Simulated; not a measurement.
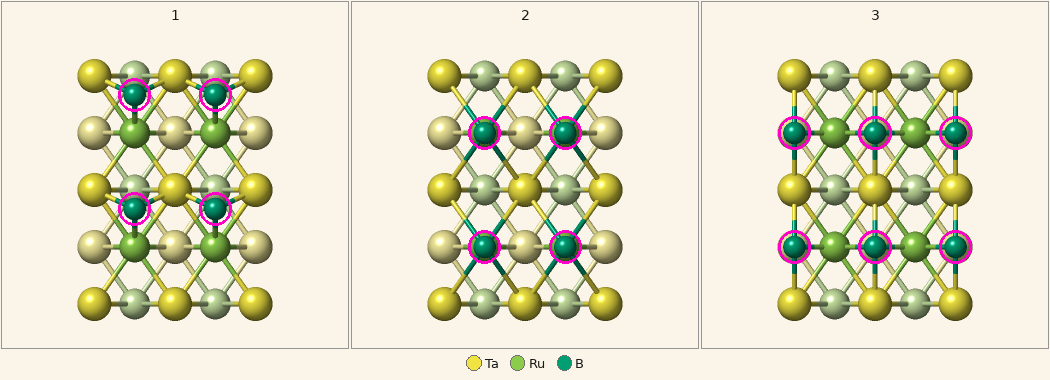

B on a TaRu(110) slab cut from the Pm-3m phase (8 atoms of substrate and one adsorbate in a 1 × 1 cell). One B atom a 1 × 1 cell is placed over a mesh of places on the rigid (1 1 0) surface, and only its height is relaxed. Places are given modulo a cell vector. The map is drawn in real space over the plane of the surface. The grid has 6 × 6 points. Energies: eV, counted from the lowest grid point. With one adsorbate in each 1 × 1 cell, its nearest image is 3.1 Å away, so neighbouring adsorbates interact. The calculation used an electronic-structure code, DFT PBEsol, scalar-relativistic, plane waves, PAW.

The numbered pictures are structures from this grid. Rings mark the moved atoms.

Question: Rank them by energy, lowest first.

Answer: 3, at a bridge site between two Ru atoms, over a second-layer Ta atom, (0/6, 3/6) of the cell vectors: 0.00 eV; 1, at (3/6, 5/6) of the cell vectors [nearest 2 Ta at 2.18 Å and 1 Ru at 2.13 Å]: 0.36 eV; 2, at the top site over a surface Ru atom, (3/6, 3/6) of the cell vectors: 1.58 eV.

The map, with the structures marked:

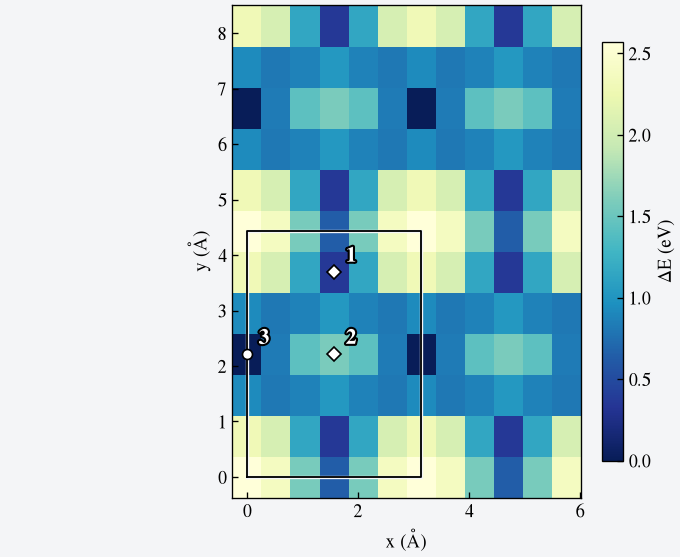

Drawn: one coloured cell a grid point, the outline of one cell of the 2 × 2 shown.
